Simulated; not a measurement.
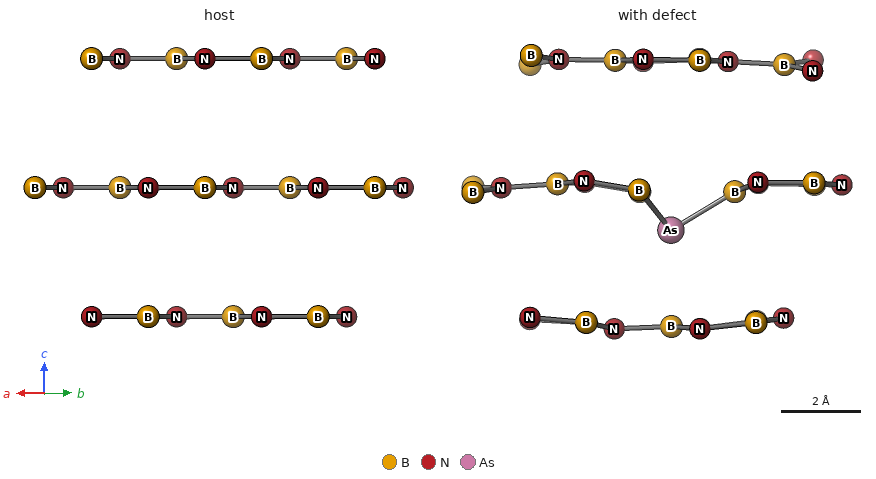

Left: perfect BN. Right: the same region with one point defect, after relaxing the atoms in a supercell of 48 sites. The picture is a ball-and-stick view of the atoms within 5.4 Å of one point, in a slice 4.2 Å thick across the line of sight, seen along [110].

Method: DFT PBE+D3(BJ), scalar-relativistic, plane waves, PAW. Set-up: plane-wave cutoff 420 eV; k-point mesh 1 × 1 × 1; occupations gaussian; smearing width 0.01 eV; no spin polarisation. The cell is small and the k-mesh coarse, so the numbers are rough. The axes drawn are those of the host's conventional cell.

What kind of defect was made?

Answer. A nitrogen atom is replaced by arsenic.

The charge state of the cell is 0.

How does the lattice respond?

Answer. In the host the N atom has 3 B at 1.45 Å; the As atom ends with 3 B at 1.90 to 1.91 Å. Of the host's atoms, a nitrogen atom moves furthest from its site, by 0.29 Å. The As atom itself moves about 1.07 Å from where it was put, the exact value depending on how a shift of the host is counted. Relaxing the atoms from the host's sites lowers the energy by 12.97 eV. At a tolerance of 0.02 Å the relaxed supercell has space group Cm.

Wall time of the runs with 48 atoms in the input, where recorded: PBE+D3(BJ) single point, 2.3 s on 4 threads of Arm Neoverse V1; PBE+D3(BJ) relaxation, 55 s on 4 threads of Arm Neoverse N1. Each time covers all that its run computed. The machines were shared with other jobs. The program was a development build.
